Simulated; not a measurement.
**Geometry relaxation of Al15As16 (charge +1) (part 3 of 3)**

The same run, continued: Al15As16 (defect cell, 31 atoms in the cell, total charge +1); DFT PBE, scalar-relativistic, plane waves, PAW, spin-polarised; cutoff 420 eV, 2×2×2 k-mesh, Gaussian smearing of 0.01 eV, collinear spins. The structure derives from a Materials Project entry. It belongs to a series of runs on one base structure; here: Al vacancy (site a), charge +1, atoms relaxed at the host's cell, started again with a moment of 2 μB.

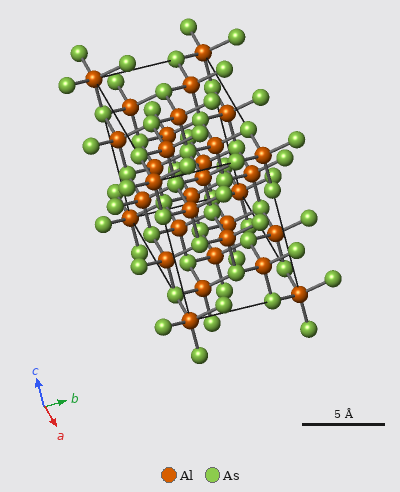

*The geometry at step 2 of the log (ball-and-stick view of the cell of the calculation, seen at an oblique angle; bonded neighbours outside the cell are drawn too).*

File populations.tsv, continued
```
15	As	2_3D	-	4.998839	4.998855
16	As	0_4S	-	0.740693	0.740587
16	As	1_4P	-	1.910444	1.902405
16	As	2_3D	-	4.998329	4.998330
17	As	0_4S	-	0.740693	0.740587
17	As	1_4P	-	1.910444	1.902405
17	As	2_3D	-	4.998329	4.998330
18	As	0_4S	-	0.740693	0.740587
18	As	1_4P	-	1.910444	1.902405
18	As	2_3D	-	4.998329	4.998330
19	As	0_4S	-	0.740693	0.740587
19	As	1_4P	-	1.910444	1.902405
19	As	2_3D	-	4.998329	4.998330
20	As	0_4S	-	0.740693	0.740587
20	As	1_4P	-	1.910444	1.902405
20	As	2_3D	-	4.998329	4.998330
21	As	0_4S	-	0.740693	0.740587
21	As	1_4P	-	1.910444	1.902405
21	As	2_3D	-	4.998329	4.998330
22	As	0_4S	-	0.740693	0.740587
22	As	1_4P	-	1.910444	1.902405
22	As	2_3D	-	4.998329	4.998330
23	As	0_4S	-	0.740693	0.740587
23	As	1_4P	-	1.910444	1.902405
23	As	2_3D	-	4.998329	4.998330
24	As	0_4S	-	0.740693	0.740587
24	As	1_4P	-	1.910444	1.902405
24	As	2_3D	-	4.998329	4.998330
25	As	0_4S	-	0.740693	0.740587
25	As	1_4P	-	1.910444	1.902405
25	As	2_3D	-	4.998329	4.998330
26	As	0_4S	-	0.740693	0.740587
26	As	1_4P	-	1.910444	1.902405
26	As	2_3D	-	4.998329	4.998330
27	As	0_4S	-	0.740693	0.740587
27	As	1_4P	-	1.910444	1.902405
27	As	2_3D	-	4.998329	4.998330
28	As	0_4S	-	0.794265	0.790220
28	As	1_4P	-	1.839755	1.747108
28	As	2_3D	-	4.998839	4.998855
29	As	0_4S	-	0.794265	0.790220
29	As	1_4P	-	1.839755	1.747108
29	As	2_3D	-	4.998839	4.998855
30	As	0_4S	-	0.794265	0.790220
30	As	1_4P	-	1.839755	1.747108
30	As	2_3D	-	4.998839	4.998855
```

Trajectory as extended XYZ (Å, eV, eV/Å), 2 frames, from step=1 to step=2
```
31
Lattice="-5.7279 5.7279 -5.7279 -5.7279 -5.7279 5.7279 5.7279 5.7279 5.7279" Properties=species:S:1:pos:R:3:forces:R:3 step=1 energy=-85777.82017
Al   -0.0177    5.7392   -0.0113   -0.0141   0.0127  -0.0127
Al   -2.8753    2.8816    5.7166   -0.0127   0.0141  -0.0127
Al    0.0000    2.8640    2.8640    0.0000   0.0000   0.0000
Al    2.8753    5.7166    2.8463    0.0127  -0.0127  -0.0141
Al   -5.7279   -2.8640    2.8640    0.0000   0.0000   0.0000
Al   -0.0177   -0.0113    5.7392   -0.0141  -0.0127   0.0127
Al    2.8753    2.8463    5.7166    0.0127  -0.0141  -0.0127
Al    0.0177   -0.0113   -0.0113    0.0141  -0.0127  -0.0127
Al   -2.8527   -2.8463    5.7392    0.0127   0.0141   0.0127
Al   -2.8753    5.7166    2.8816   -0.0127  -0.0127   0.0141
Al   -5.7279    2.8640   -2.8640    0.0000   0.0000   0.0000
Al   -2.8527    5.7392   -2.8463    0.0127   0.0127   0.0141
Al   -5.7102    0.0113    0.0113    0.0141   0.0127   0.0127
Al   -2.8753    2.8463    0.0113   -0.0127  -0.0141   0.0127
Al   -2.8753    0.0113    2.8463   -0.0127   0.0127  -0.0141
As    4.3050    4.2868    4.2868   -0.0222   0.0222   0.0222
As   -1.4373    7.1545    1.4295    0.0036   0.0036  -0.0061
As   -4.2906    4.3013   -4.2984   -0.0036  -0.0036  -0.0061
As   -1.4345    4.3013    4.3013   -0.0061  -0.0036  -0.0036
As   -4.2906    1.4266   -1.4295   -0.0036   0.0036   0.0061
As   -1.4373    4.2984   -1.4266    0.0036   0.0061  -0.0036
As   -1.4373    1.4295    7.1545    0.0036  -0.0061   0.0036
As   -4.2906   -1.4295    1.4266   -0.0036   0.0061   0.0036
As   -1.4345    1.4266    1.4266   -0.0061   0.0036   0.0036
As    1.4345    4.3013    1.4266    0.0061  -0.0036   0.0036
As   -4.2906   -4.2984    4.3013   -0.0036  -0.0061  -0.0036
As   -1.4373   -1.4266    4.2984    0.0036  -0.0036   0.0061
As    1.4345    1.4266    4.3013    0.0061   0.0036  -0.0036
As   -7.1508    1.4411    1.4411   -0.0222  -0.0222  -0.0222
As   -4.3050    4.2868    1.4411    0.0222   0.0222  -0.0222
As   -4.3050    1.4411    4.2868    0.0222  -0.0222   0.0222
31
Lattice="-5.7279 5.7279 -5.7279 -5.7279 -5.7279 5.7279 5.7279 5.7279 5.7279" Properties=species:S:1:pos:R:3:forces:R:3 step=2 energy=-85777.82017
Al   -0.0177    5.7392   -0.0113   -0.0141   0.0127  -0.0127
Al   -2.8753    2.8816    5.7166   -0.0127   0.0141  -0.0127
Al    0.0000    2.8640    2.8640    0.0000   0.0000   0.0000
Al    2.8753    5.7166    2.8463    0.0127  -0.0127  -0.0141
Al   -5.7279   -2.8640    2.8640    0.0000   0.0000   0.0000
Al   -0.0177   -0.0113    5.7392   -0.0141  -0.0127   0.0127
Al    2.8753    2.8463    5.7166    0.0127  -0.0141  -0.0127
Al    0.0177   -0.0113   -0.0113    0.0141  -0.0127  -0.0127
Al   -2.8527   -2.8463    5.7392    0.0127   0.0141   0.0127
Al   -2.8753    5.7166    2.8816   -0.0127  -0.0127   0.0141
Al   -5.7279    2.8640   -2.8640    0.0000   0.0000   0.0000
Al   -2.8527    5.7392   -2.8463    0.0127   0.0127   0.0141
Al   -5.7102    0.0113    0.0113    0.0141   0.0127   0.0127
Al   -2.8753    2.8463    0.0113   -0.0127  -0.0141   0.0127
Al   -2.8753    0.0113    2.8463   -0.0127   0.0127  -0.0141
As    4.3050    4.2868    4.2868   -0.0222   0.0222   0.0222
As   -1.4373    7.1545    1.4295    0.0036   0.0036  -0.0061
As   -4.2906    4.3013   -4.2984   -0.0036  -0.0036  -0.0061
As   -1.4345    4.3013    4.3013   -0.0061  -0.0036  -0.0036
As   -4.2906    1.4266   -1.4295   -0.0036   0.0036   0.0061
As   -1.4373    4.2984   -1.4266    0.0036   0.0061  -0.0036
As   -1.4373    1.4295    7.1545    0.0036  -0.0061   0.0036
As   -4.2906   -1.4295    1.4266   -0.0036   0.0061   0.0036
As   -1.4345    1.4266    1.4266   -0.0061   0.0036   0.0036
As    1.4345    4.3013    1.4266    0.0061  -0.0036   0.0036
As   -4.2906   -4.2984    4.3013   -0.0036  -0.0061  -0.0036
As   -1.4373   -1.4266    4.2984    0.0036  -0.0036   0.0061
As    1.4345    1.4266    4.3013    0.0061   0.0036  -0.0036
As   -7.1508    1.4411    1.4411   -0.0222  -0.0222  -0.0222
As   -4.3050    4.2868    1.4411    0.0222   0.0222  -0.0222
As   -4.3050    1.4411    4.2868    0.0222  -0.0222   0.0222
```

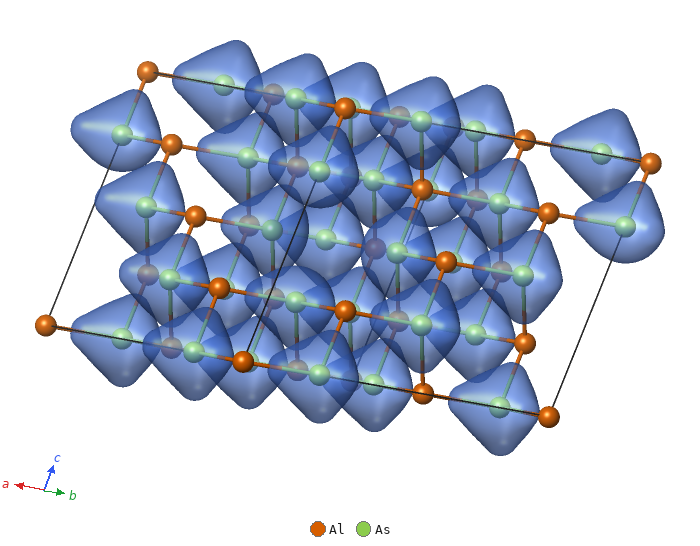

*Isosurface of the valence charge density (pseudo) at 0.3 e/Å³ (blue), seen at an oblique angle. Sticks mark near contacts. The outline is the calculation cell.*

At this value the density breaks into separate islands; it holds about 75 % of the electrons treated as valence. On the grid the lowest density along these lines, outside the cores, is 0.34 e/Å³ (Al–As, 2.47 Å). The plotted fields are those of the smooth pseudo-waves, so they aren't physical inside the PAW spheres.

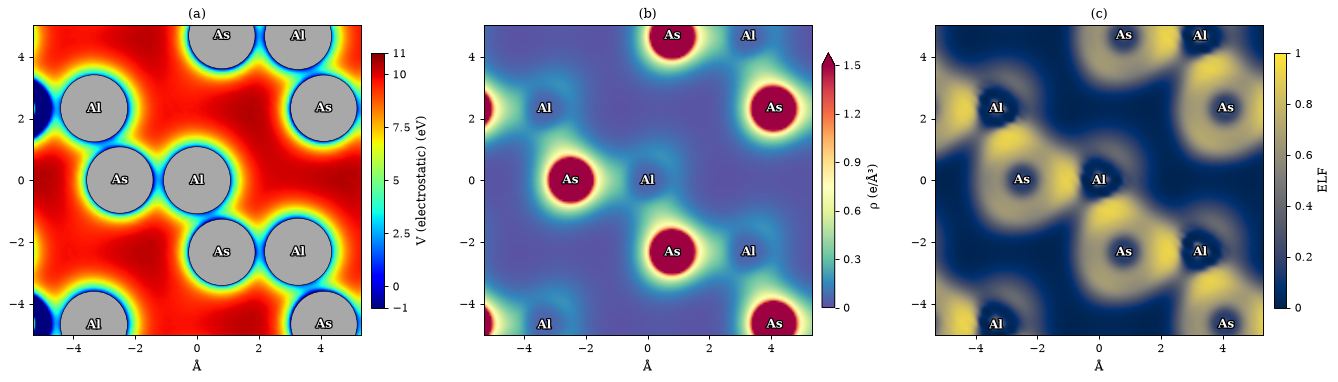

*(a) electrostatic potential energy of an electron; (b) valence charge density (pseudo); (c) electron localisation function on the (010) plane of the calculation cell. Grey discs, where drawn, cover atomic cores.*

The section cuts through Al and As sites. Al–As (2.47 Å): the density is about 0.47 e/Å³ at the midpoint; the ELF peaks at about 0.95 between the atoms (localised, shared-pair bonding). Away from the nuclei the density in this plane falls to 0.01 e/Å³ at its lowest. Outside the cores the potential energy rises away from the atoms and is highest about 2.3 Å from the nearest atoms; outside the discs it spans about 11 eV, and its zero is arbitrary.

The run was set up as follows.

Input file
```yaml
crystal:
  lattice:
    - [-5.7279123196, 5.7279123196, -5.7279123196]
    - [-5.7279123196, -5.7279123196, 5.7279123196]
    - [5.7279123196, 5.7279123196, 5.7279123196]
  atoms:
    - { symbol: Al, position: [0.5025298254, 0.0005577405, 0.5] }
    - { symbol: Al, position: [0.5025298254, 0.75, 0.7505577405] }
    - { symbol: Al, position: [0.25, 0.25, 0.5] }
    - { symbol: Al, position: [0.248027915, -0.0025298254, 0.7474701746] }
    - { symbol: Al, position: [0.25, 0.75, 0.0] }
    - { symbol: Al, position: [0.0005577405, 0.5025298254, 0.5] }
    - { symbol: Al, position: [-0.0025298254, 0.248027915, 0.7474701746] }
    - { symbol: Al, position: [-0.0025298254, -0.0025298254, -0.001972085] }
    - { symbol: Al, position: [0.0005577405, 0.75, 0.2525298254] }
    - { symbol: Al, position: [0.75, 0.5025298254, 0.7505577405] }
    - { symbol: Al, position: [0.75, 0.25, 0.0] }
    - { symbol: Al, position: [0.75, 0.0005577405, 0.2525298254] }
    - { symbol: Al, position: [0.4994422595, 0.4994422595, 0.001972085] }
    - { symbol: Al, position: [0.4994422595, 0.251972085, 0.2494422595] }
    - { symbol: Al, position: [0.251972085, 0.4994422595, 0.2494422595] }
    - { symbol: As, position: [-0.0015861699, -0.0015861699, 0.7484138301], spin: 0.5 }
    - { symbol: As, position: [0.75, 0.2502509905, 0.7493166127] }
    - { symbol: As, position: [0.75, -0.0006833873, 0.0002509905] }
    - { symbol: As, position: [0.5006833873, 0.5006833873, 0.7509343778] }
    - { symbol: As, position: [0.4990656222, 0.2497490095, -0.0002509905] }
    - { symbol: As, position: [0.5006833873, 0.0009343778, 0.2506833873] }
    - { symbol: As, position: [0.2502509905, 0.75, 0.7493166127] }
    - { symbol: As, position: [0.2497490095, 0.4990656222, -0.0002509905] }
    - { symbol: As, position: [0.2497490095, 0.2497490095, 0.2490656222] }
    - { symbol: As, position: [0.2502509905, -0.0006833873, 0.5] }
    - { symbol: As, position: [-0.0006833873, 0.75, 0.0002509905] }
    - { symbol: As, position: [0.0009343778, 0.5006833873, 0.2506833873] }
    - { symbol: As, position: [-0.0006833873, 0.2502509905, 0.5] }
    - { symbol: As, position: [0.75, 0.75, 0.2515861699], spin: 0.5 }
    - { symbol: As, position: [0.75, 0.5015861699, 0.5], spin: 0.5 }
    - { symbol: As, position: [0.5015861699, 0.75, 0.5], spin: 0.5 }
  host:
    lattice:
      - [0.0, 2.8639561598, 2.8639561598]
      - [2.8639561598, 0.0, 2.8639561598]
      - [2.8639561598, 2.8639561598, 0.0]
    atoms:
      - { symbol: Al, position: [0.0, 0.0, 0.0] }
      - { symbol: As, position: [0.75, 0.75, 0.75] }
total_charge: 1
basis:
  ecutwfc: 420
  xc_grid: 2
kpoints:
  mp_grid: { grid: [2, 2, 2], shift: [0.5, 0.5, 0.5] }
hamiltonian:
  xc: pbe
scf:
  occupations: { method: gaussian, width: 0.01 }
output:
  forces: true
  stress: false
  eigenvalues: true
  populations: true
  charged_corrections:
    defect_position: [0.75, 0.75, 0.5]
    epsilon: [[11.5641, 0.0, 0.0], [0.0, 11.5641, 0.0], [0.0, 0.0, 11.5641]]
  write_density: true
  write_potential: true
  elf: true
  volumetric_format: npy
magnetization:
  spin_polarized: true
relax:
  adjacent_minimum: "off"
  f_tol: 0.025
  max_steps: 45
```

Launched with:
```bash
dft run input.yaml --threads 4 --pin off --max-ram 6144MiB --backend cpu --events-out ev --progress --plain --runs-dir out
```

Summary

| quantity | value |
| --- | --- |
| outcome | converged |
| electrons treated | 284 |
| free energy | −85777.8202 eV |
| Fermi energy | 5.668 eV |
| gap on the k-point mesh | none (metallic) |
| net moment of the cell | 0.50 μB |
| integrated absolute moment | 0.54 μB |
| final volume | 751.71 Å³ |
| largest force (length of the vector) at the end | 0.038 eV/Å |
| hardware | 4 threads of Arm Neoverse V1, 24 GiB of memory available, shared host |
| wall time | 75 s (CPU time 4.9 min) |
| peak memory | 2.6 GiB |
